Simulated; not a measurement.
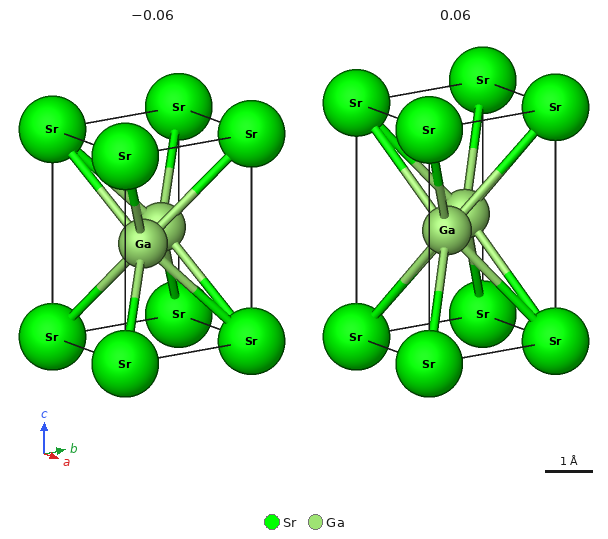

Solid SrGa2 (set up in P6/mmm), under strain along c alone (the other axes held, atoms fixed by symmetry), with energies (extrapolated to zero smearing) counted from the relaxed crystal, which is the row at zero. The picture shows the first and the last member. A ball-and-stick model of the cell of the calculation, seen slightly off an axis.

Computed with an electronic-structure code: DFT r2SCAN, scalar-relativistic, plane waves, PAW. (plane-wave cutoff 500 eV; k-point mesh 12 × 12 × 10; occupations gaussian; smearing width 0.1 eV; no spin polarisation)

| strain | energy (meV/atom) | a (Å) | c (Å) |
| --- | --- | --- | --- |
| −0.06 | 22.71 | 4.316 | 4.491 |
| −0.04 | ? | ? | ? |
| −0.02 | 2.30 | 4.316 | 4.682 |
| 0.0 | 0.00 | 4.316 | 4.777 |
| 0.02 | 2.45 | 4.316 | 4.873 |
| 0.04 | 9.43 | 4.316 | 4.969 |
| 0.06 | 20.84 | 4.316 | 5.064 |

Question: One row is withheld. What does the calculation give there?

Answer: A parabola through three neighbouring rows (−0.06, −0.02, 0.0) gives, with Lagrange weights, (0.3333)(22.71) + (1.0000)(2.30) + (−0.3333)(0.00) = 9.87 meV/atom. The calculation gives 9.87 meV/atom (a = 4.316 Å, c = 4.586 Å). The estimate is right to the digits shown. From the first member to the last: Ga–Sr 3.354 → 3.553 Å.

The whole series:

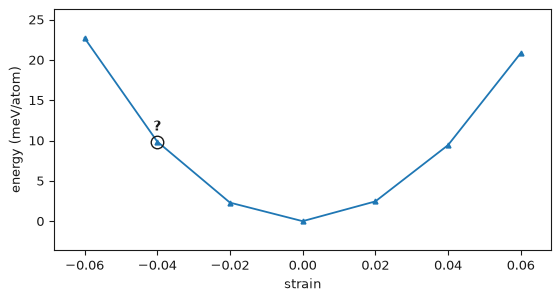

Cost: 7 of the runs behind this (r2SCAN single point; inputs of 3 atoms) needed 20 to 23 s of wall time each (median 20 s), on one thread (processor not recorded). The program was a development build.
